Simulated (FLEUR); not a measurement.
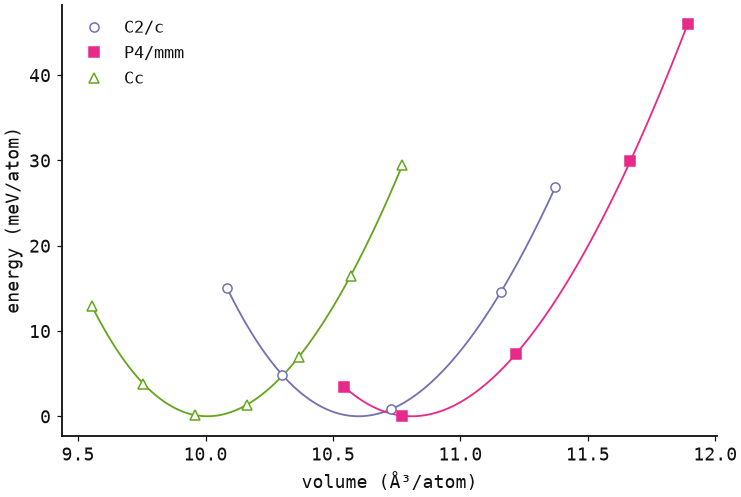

The picture above shows the energy against volume, with one curve for each structure, for CuO. Each energy curve has its own zero, so the curves don't rank the structures.

How it was computed, with FLEUR MaX-R8.1 (later development tree): all-electron LAPW DFT, no spin polarisation; energies at scaled volumes of the given cell, shape and fractions fixed, counted from the fit's minimum, third-order Birch-Murnaghan fit. Level: PBEsol.

- occupations: Fermi–Dirac
- smearing width: 0.05 eV
- potentials: all electron

Settings that differ: C2/c: k mesh 9×9×5; P4/mmm: k mesh 7×7×7; Cc: k mesh 10×10×5.

Order the curves by fitted equilibrium volume, smallest first.

Answer. Cc 10.007, C2/c 10.600, P4/mmm 10.809 Å³/atom.

Order the curves by fitted bulk modulus, smallest first.

Answer. P4/mmm 162.6, C2/c 174.7, Cc 185.2 GPa.

Note: the atomic fractions, and in a volume scan the shape, are frozen while scaling, which makes layered, chain and framework solids too stiff.
